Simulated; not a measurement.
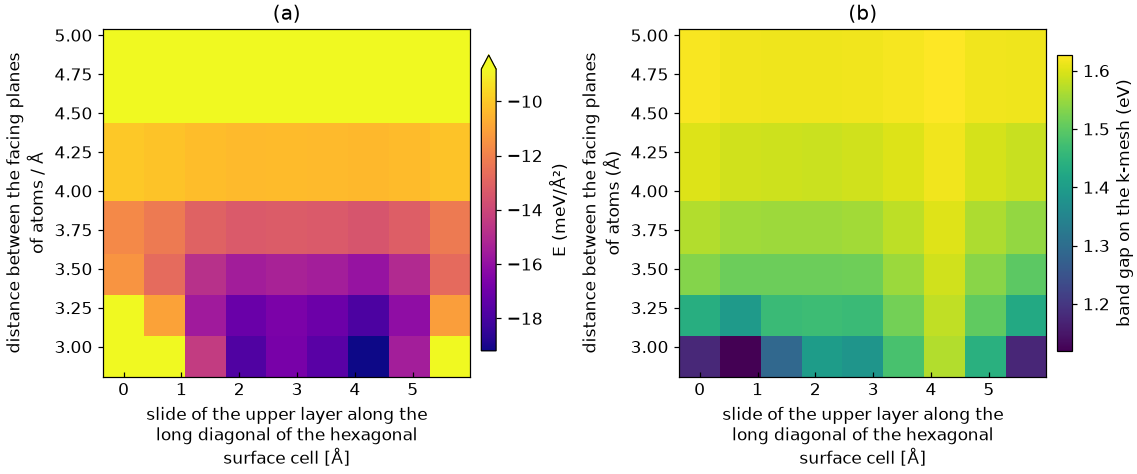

A bilayer of two SnS₂ sheets (1T type) (6 atoms in the cell). The upper layer of a bilayer is slid along a line and lifted, both layers rigid. The first coordinate is: slide of the upper layer along the long diagonal of the hexagonal surface cell, from S4 above S3; the second: distance between the facing planes of atoms. The scan uses a 9 × 6 grid. Points are written as (first, second). Energies: meV/Å², counted from the two layers apart. Method: DFT PBE+D3(BJ), scalar-relativistic, plane waves, PAW. Settings: cutoff 420 eV, k-mesh 9×9×1, gaussian smearing 0.05 eV, no spin polarisation.

Panel (a) is the energy; panel (b) is the computed band gap on the k-mesh, in eV.

Drawn: one coloured cell a grid point, one colour for all values above the top of the scale.

> How does the band gap on the k-mesh vary over the map, and what is it at the lowest grid point?

It runs from 1.12 eV at (0.71 Å, 2.94 Å) to 1.63 eV at (4.23 Å, 4.74 Å). At the lowest grid point, (4.23 Å, 2.94 Å), it is 1.57 eV. That point lies on the edge of the scan.

```csv
"second ↓, first →",0.00,0.71,1.41,2.12,2.82,3.53,4.23,4.94,5.64
4.74,1.62,1.62,1.61,1.61,1.62,1.62,1.63,1.62,1.61
4.14,1.60,1.59,1.59,1.59,1.59,1.60,1.62,1.59,1.58
3.74,1.57,1.55,1.55,1.55,1.56,1.58,1.60,1.56,1.54
3.46,1.53,1.51,1.51,1.51,1.52,1.55,1.59,1.54,1.50
3.21,1.44,1.39,1.46,1.47,1.46,1.52,1.58,1.50,1.43
2.94,1.18,1.12,1.29,1.40,1.38,1.48,1.57,1.44,1.17
```

The run behind this (6 atoms in its input) took 15 min (wall time) on one thread of Arm Neoverse V2. Command: `dft run input.yaml --threads 1 --pin off --max-ram 3072MiB --backend cpu --events-out ev --progress --plain --runs-dir out`. The host was shared with other jobs. The program was a development build.
